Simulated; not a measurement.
Mo4Se9 (cell charge −1, with a compensating background) (cell with a defect)

Input

```
crystal:
  lattice:
    - [-6.6419223477, 1.9173578277, -7.4957537622]
    - [4.9814417608, 4.7933945692, -7.4957537622]
    - [1.6604805869, -6.710752397, -7.4957537622]
  atoms:
    - { symbol: Se, position: [0.2563330906, 0.6409484752, 0.1024869367], spin: 0.143 }
    - { symbol: Mo, position: [0.9392911881, 0.8803071358, 0.1800521463] }
    - { symbol: Mo, position: [0.5728379659, 0.4034706172, 0.0233619444] }
    - { symbol: Mo, position: [0.1772080983, 0.9574533505, 0.8650090788] }
    - { symbol: Mo, position: [0.795528863, 0.485928424, 0.7182350799] }
    - { symbol: Mo, position: [0.0188552326, 0.5618234829, 0.4189918121] }
    - { symbol: Mo, position: [0.6391079544, 0.1044218721, 0.2560921386] }
    - { symbol: Mo, position: [0.8720812338, 0.1801442476, 0.9474668855] }
    - { symbol: Mo, position: [0.4956917512, 0.7185136847, 0.7854450343] }
    - { symbol: Mo, position: [0.1013130394, 0.2566966184, 0.6416827091] }
    - { symbol: Mo, position: [0.7198064875, 0.7945536771, 0.4852618005] }
    - { symbol: Mo, position: [0.3338983001, 0.3239065727, 0.3418455973] }
    - { symbol: Mo, position: [0.4099382925, 0.023723339, 0.5659603336] }
    - { symbol: Se, position: [0.5155773639, 0.9001927485, 0.3617312101] }
    - { symbol: Se, position: [0.2066484061, 0.1252074234, 0.4425234554] }
    - { symbol: Se, position: [0.8238954958, 0.670288354, 0.2830456685] }
    - { symbol: Se, position: [0.4368918224, 0.2085108804, 0.1318268156] }
    - { symbol: Se, position: [0.0473525486, 0.7587499164, 0.9750124354], spin: 0.143 }
    - { symbol: Se, position: [0.2856729694, 0.821507207, 0.6700493419] }
    - { symbol: Se, position: [0.8973867315, 0.3588919223, 0.5179200177] }
    - { symbol: Se, position: [0.1288585893, 0.4319679332, 0.2202883779], spin: 0.143 }
    - { symbol: Se, position: [0.7405920388, 0.9809849939, 0.0528022522] }
    - { symbol: Se, position: [0.3741345317, 0.5134739739, 0.8935063947], spin: 0.143 }
    - { symbol: Se, position: [0.9742765377, 0.0563815562, 0.7435405777] }
    - { symbol: Se, position: [0.5963696093, 0.5912637907, 0.5867458849] }
    - { symbol: Se, position: [0.6717661716, 0.2820021161, 0.8204303838] }
    - { symbol: Se, position: [0.6636447646, 0.0482601492, 0.5097986107] }
    - { symbol: Se, position: [0.3568229492, 0.2753843737, 0.5927521271] }
    - { symbol: Se, position: [0.9721879033, 0.8185402807, 0.4313339234] }
    - { symbol: Se, position: [0.5851800773, 0.3568032879, 0.2800787423] }
    - { symbol: Se, position: [0.1930901602, 0.9044280933, 0.1207024524], spin: 0.143 }
    - { symbol: Se, position: [0.4339248961, 0.9697954619, 0.8183417495] }
    - { symbol: Se, position: [0.047723711, 0.5092158016, 0.6682650695] }
    - { symbol: Se, position: [0.2745486062, 0.5777055449, 0.3659665548], spin: 0.143 }
    - { symbol: Se, position: [0.8907689891, 0.1312136655, 0.2029767954] }
    - { symbol: Se, position: [0.5198127087, 0.6591639909, 0.0392440064], spin: 0.143 }
    - { symbol: Se, position: [0.124600417, 0.206726608, 0.8938775571] }
    - { symbol: Se, position: [0.7465982809, 0.7414383338, 0.7369228352] }
    - { symbol: Se, position: [0.8221112234, 0.4323390956, 0.9707542631] }
  host:
    lattice:
      - [1.6604805869, 0.9586789139, 7.4957537622]
      - [-1.6604805869, 0.9586789139, 7.4957537622]
      - [0.0, -1.9173578277, 7.4957537622]
    atoms:
      - { symbol: Mo, position: [0.6667793179, 0.6667793179, 0.6667793179] }
      - { symbol: Se, position: [0.4076473847, 0.4076473847, 0.4076473847] }
      - { symbol: Se, position: [0.2592402974, 0.2592402974, 0.2592402974] }
total_charge: -1
basis:
  ecutwfc: 420
  xc_grid: 2
kpoints:
  mp_grid: { grid: [2, 2, 2], shift: [0.5, 0.5, 0.5] }
hamiltonian:
  xc: pbe
scf:
  occupations: { method: gaussian, width: 0.01 }
output:
  forces: true
  stress: false
  eigenvalues: true
  populations: true
  charged_corrections:
    defect_position: [0.25629761, 0.64091299, 0.10245145]
    epsilon: [[15.0096, 0.0, 0.0], [0.0, 15.0096, 0.0], [0.0, 0.0, 4.1625]]
  write_density: true
  write_potential: true
  elf: true
  volumetric_format: npy
magnetization:
  spin_polarized: true
relax:
  adjacent_minimum: "off"
  f_tol: 0.025
  max_steps: 45
```

Command:

```sh
dft run input.yaml --threads 4 --pin off --max-ram 10240MiB --backend cpu --events-out ev --progress --plain --runs-dir out
```

The fields are those of the run's last geometry, not of the input's.

Spin-polarised.

Level of theory: DFT PBE, scalar-relativistic, plane waves, PAW.

> Predict the valence pseudo-density and electron localisation function between the atoms.

Mo–Se (2.52 Å): ρ at the midpoint is about 0.53 e/Å³; the ELF is about 0.50 at the midpoint.
Mo–Se (2.54 Å): ρ at the midpoint is about 0.52 e/Å³; the ELF is about 0.50 at the midpoint.

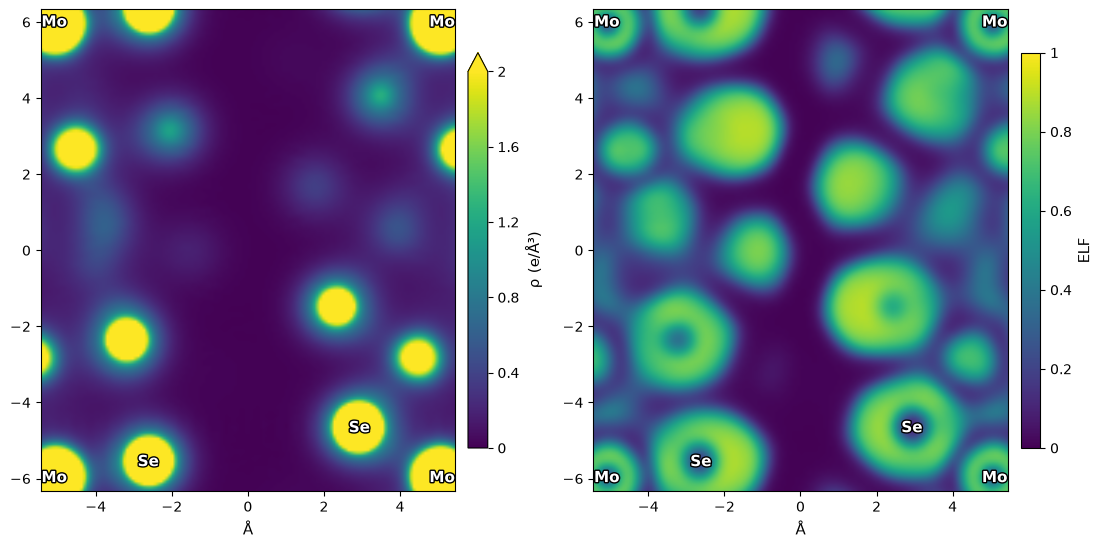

Computed valence pseudo-density and electron localisation function on the (110) plane of the calculation cell, in this order. Atoms just off the plane (Mo, 0.6 Å away and Se, 0.4 Å away) can leave unmarked features too.

The density is the valence pseudo-density of a PAW calculation; it isn't the true density close to the nuclei.

Cost: the PBE relaxation behind this (39 atoms in its input) took 5.9 min of wall time on 4 threads of AMD EPYC 7B13 (Zen 3), with a peak memory of 5.9 GiB. The machine was shared with other jobs. The program was a development build.
